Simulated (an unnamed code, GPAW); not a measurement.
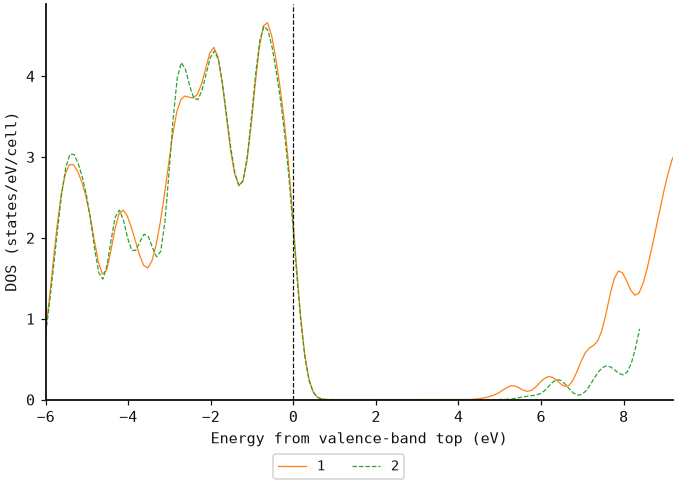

Total densities of states of Al$_{2}$O$_{3}$, space group P-6m2, 5 atoms in the cell (a = 2.884 Å, c = 9.337 Å (hexagonal axes)), by two methods on the same cell. The DOS curves are built from the levels of the k mesh with Gaussians 0.55 eV wide, which also blur the band edges; ripples of that width can come from the mesh. Each is counted from its own valence-band top.

Q: Which curve is which? The methods: r2SCAN (GPAW), PBEsol (unnamed-code LAPW).

A: 1 is PBEsol (unnamed-code LAPW); 2 is r2SCAN (GPAW). PBEsol (unnamed-code LAPW) gives a gap of 4.77 eV and r2SCAN (GPAW) gives a gap of 5.66 eV.

Settings. PBEsol (unnamed-code LAPW): all-electron LAPW, no spin polarisation, no spin-orbit coupling, 11×11×3 k mesh, Fermi-Dirac smearing of 0.05 eV (unnamed code). r2SCAN (GPAW): GPAW PAW data sets (gpaw-data 1.2.1), no spin polarisation, no spin-orbit coupling, 9×9×3 k mesh, 800 eV cutoff, Fermi-Dirac smearing of 0.05 eV (GPAW 26.7.0).

Gaps are the smallest over all k points computed. The two runs differ in program as well. LDA, GGA and most meta-GGA functionals understate gaps. The usual form of Al2O3 is corundum. r2SCAN (GPAW): the PAW data sets were made with another functional.

Wall time with 5 atoms in the input: PBEsol band structure in the unnamed code, 29 s on 4 threads of Intel Xeon at 2.5 GHz (Skylake/Cascade Lake). The hosts were shared with other jobs. The unnamed code was a development build.
